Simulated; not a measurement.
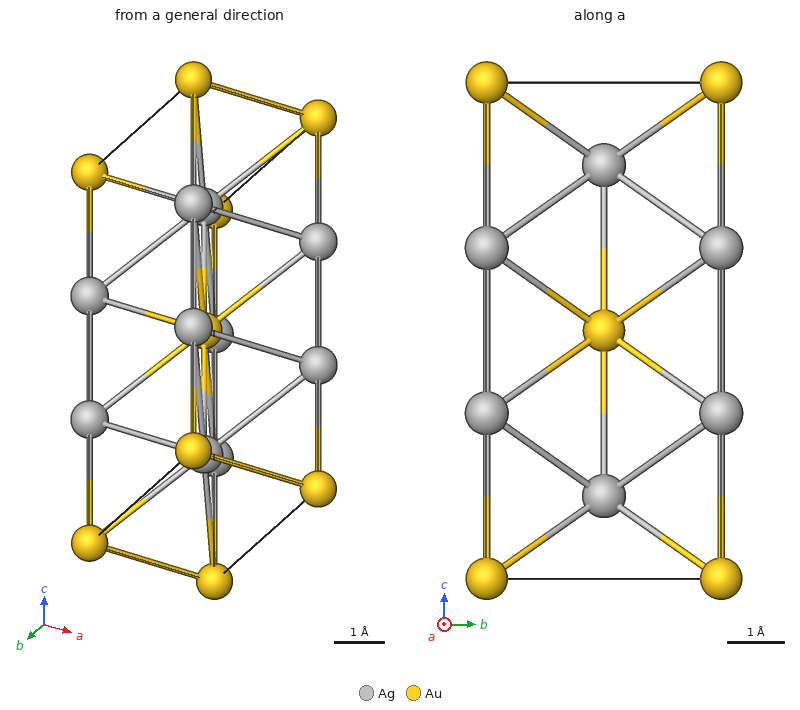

A ball-and-stick rendering, viewed from a general direction and along the a axis. Lines trace the edges of the conventional unit cell.

Size of the cell: a = 2.928 Å, b = 4.155 Å, c = 8.793 Å, α = 90.00°, β = 90.00°, γ = 90.00°.

Treated as bonds: Ag–Ag up to 3.28 Å, Ag–Au up to 3.28 Å, Au–Au up to 3.28 Å (cut-off distances).

**What composition does the cell have?**

Ag2Au. The cell holds 4 Ag, 2 Au, counting shared atoms by their share.

**Identify the Bravais lattice.**

Body-centred orthorhombic.

**Give the space group.**

Immm (No. 71), with Ag on 4i and Au on 2a.

**What kind of network do the bonds form?**

The bonds build a three-dimensional framework.

Provenance: a structure listed in the Materials Project, with elements exchanged, so it need not be a known form of the compound. This is the structure after a relaxation with the program, DFT PBE, scalar-relativistic, plane waves, PAW.

Timing: the PBE cell relaxation behind this (3 atoms in its input) took 3.4 min of wall time on one thread of Arm Neoverse V1, with a peak memory of 1 GiB. The host was shared, so the time is rough. The program was a development build.
